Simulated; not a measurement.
Zn8O9 (cell with a defect)

Input

```
accuracy: low
crystal:
  lattice:
    - [-3.2342, -5.601799, 0.0]
    - [4.8513, -2.800899, 0.0]
    - [0.0, 0.0, 5.1772]
  atoms:
    - { symbol: Zn, position: [0.5, 0.3333333, 0.0] }
    - { symbol: Zn, position: [0.5, 0.6666667, 0.5] }
    - { symbol: O, position: [0.5, 0.3333333, 0.3821] }
    - { symbol: O, position: [0.5, 0.6666667, 0.8821] }
    - { symbol: Zn, position: [0.25, 0.8333333, 0.0] }
    - { symbol: Zn, position: [0.25, 0.1666667, 0.5] }
    - { symbol: O, position: [0.25, 0.8333333, 0.3821] }
    - { symbol: O, position: [0.25, 0.1666667, 0.8821] }
    - { symbol: Zn, position: [0.0, 0.3333333, 0.0] }
    - { symbol: Zn, position: [0.0, 0.6666667, 0.5] }
    - { symbol: O, position: [0.0, 0.3333333, 0.3821] }
    - { symbol: O, position: [0.0, 0.6666667, 0.8821] }
    - { symbol: Zn, position: [0.75, 0.8333333, 0.0] }
    - { symbol: Zn, position: [0.75, 0.1666667, 0.5] }
    - { symbol: O, position: [0.75, 0.8333333, 0.3821] }
    - { symbol: O, position: [0.75, 0.1666667, 0.8821] }
    - { symbol: O, position: [0.3831511, 0.9214388, 0.6901347], spin: 1.0 }
magnetization:
  spin_polarized: true
basis:
  ecutwfc: 420.0
kpoints:
  mp_grid: { grid: [2, 2, 2] }
hamiltonian:
  xc: pbe
  pseudopotentials: { kind: paw, paw: { folder: soft_1 } }
scf:
  occupations: { method: fermi_dirac, width: 0.02 }
  lower_state_search: "off"
relax:
  f_tol: 0.08
  max_steps: 25
  adjacent_minimum: "off"
output:
  write_density: true
  write_potential: true
  elf: true
  volumetric_format: npy
```

Run with:

```sh
dft run input.yaml --threads 2 --pin off --max-ram 5120MiB --backend cpu --events-out ev --progress --plain --runs-dir out
```

The fields are those of the run's last geometry, not of the input's.

PAW files of the earlier set (soft_1); spin-polarised.

The calculation used DFT PBE, scalar-relativistic, plane waves, PAW.

Core electrons are frozen (PAW), and the valence fields are smoothed inside the atomic spheres.

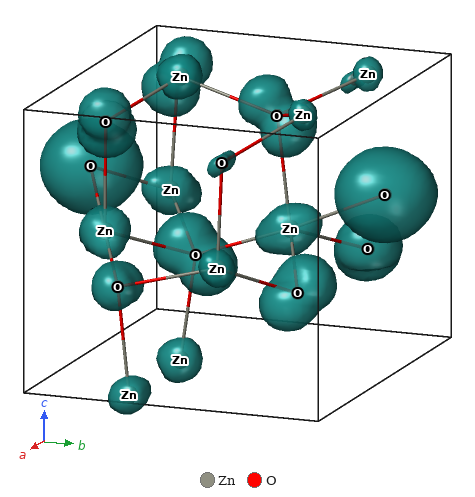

Figure 1. Isosurfaces of the spin density (up minus down) at +0.04 (teal) and −0.04 e/Å³ (pink), seen slightly off an axis. Sticks mark near contacts.

**Which atoms carry the moments, and with what signs?**

The largest spin moments sit on O: +0.7 μB in one cell of 17 atoms, with smaller moments on Zn (up to +0.08 μB): with much of the spin spread outside that site. The cell of the calculation (17 atoms) carries 2.0 μB of net spin moment. Only one sign reaches the isovalue.

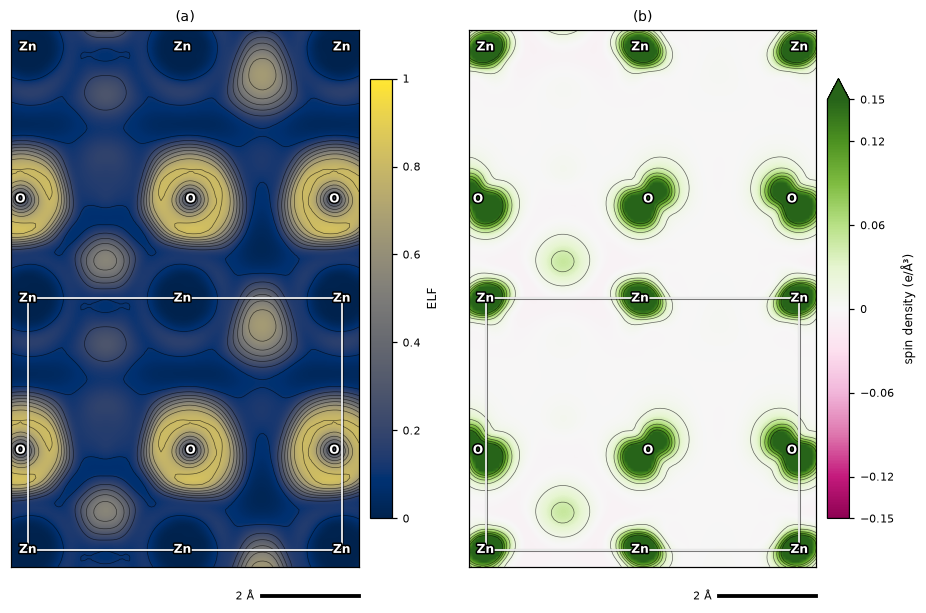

Figure 2. (a) electron localisation function; (b) spin density on the (010) plane of the calculation cell.

**Describe what can be read from this map.**

- The plane passes through Zn and O nuclei.
- Atoms just off the plane (Zn, 0.8 Å away and O, 0.9 Å away) can leave unmarked features too.
- Zn–O (2.05 Å): the ELF peaks at about 0.85 in the valence shell of O, 0.6 Å from its nucleus, and is about 0.20 at the midpoint: no localised pair shows between them.

Timing: the PBE relaxation behind this (17 atoms in its input) needed 72 s of wall time on 2 threads of Arm Neoverse V2, with a peak memory of 0.63 GiB. The host was shared, and the program was a development build.
